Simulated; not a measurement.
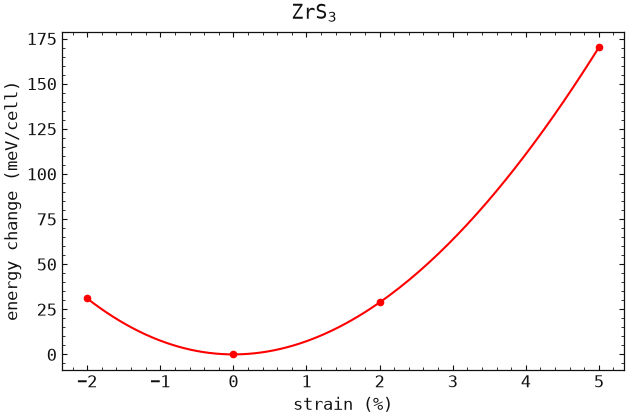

The plot gives the computed energy change against strain for ZrS₃ (a slab or sheet, periodic in two directions).

Structure:
```xyz
8
Lattice="3.6104 0.0000 0.0000 0.0000 5.1008 0.0000 0.0000 0.0000 37.8629" Properties=species:S:1:pos:R:3 pbc="T T T"
S     0.9026    3.2270   15.9804
S     0.9026    1.1404   15.9823
Zr    2.7078    2.1848   17.5502
S     2.7078    4.7353   18.4400
S     0.9026    2.1852   19.4229
Zr    0.9026    4.7357   20.3127
S     2.7078    0.6793   21.8806
S     2.7078    3.6935   21.8825
```

How it was computed, with an electronic-structure code: a free-standing sheet under strain in its plane, atoms relaxed at each strain, energy counts from the given unstrained cell, the sheet is isolated along c, plane waves with PAW datasets, Γ-centred k mesh. Level: PBE with D3(BJ), no spin polarisation.

wave cutoff 420 eV; k mesh 8×6×1; occupations Gaussian; smearing width 0.02 eV; boundary isolated; strain kind along x.

Does the undistorted structure sit at the bottom of the curve?

Yes: the energy rises on both sides of the starting structure, which is therefore a minimum along this path.

The computed values:

```tsv
strain (%)	energy change (meV/cell)
-2	31
0	0
2	29
5	170
```

Wall times with 8 atoms in the input: PBE+D3(BJ) cell relaxation, 1.7 min on 2 threads of Intel Xeon 6975P-C (Granite Rapids); PBE+D3(BJ) relaxation (3 runs), 2.8 to 3.6 min each on 2 threads of Arm Neoverse N1. The times give a sense of scale, and aren't a controlled comparison. The hosts were shared, and the program was a development build.
